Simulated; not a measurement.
System: Ca.

```xyz
4
Lattice="5.4540 0.0000 0.0000 0.0000 5.4540 0.0000 0.0000 0.0000 5.4540" Properties=species:S:1:pos:R:3 pbc="T T T"
Ca    0.0000    0.0000    0.0000
Ca    2.7270    2.7270    0.0000
Ca    2.7270    0.0000    2.7270
Ca    0.0000    2.7270    2.7270
```

Space group Fm-3m.

Level of theory: DFT PBEsol, scalar-relativistic, plane waves, PAW.

What can the converged valence pseudo-density and electron localisation function tell about the bonding?

Ca–Ca (3.86 Å): ρ at the midpoint is about 0.05 e/Å³; the ELF is about 0.35 at the midpoint; no shared electron pair shows on this line.

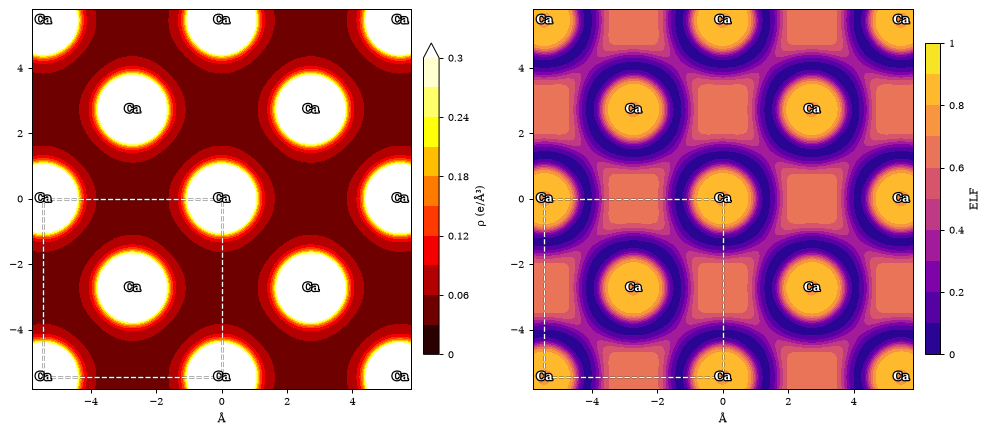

Computed valence pseudo-density and electron localisation function on the (010) plane of the conventional cell, in this order. 

Timing: the PBEsol cell relaxation behind this took 3 s of wall time on one thread of AMD EPYC 9R45 (Zen 5), with a peak memory of 0.41 GiB. The host was shared with other jobs. The program was a development build.
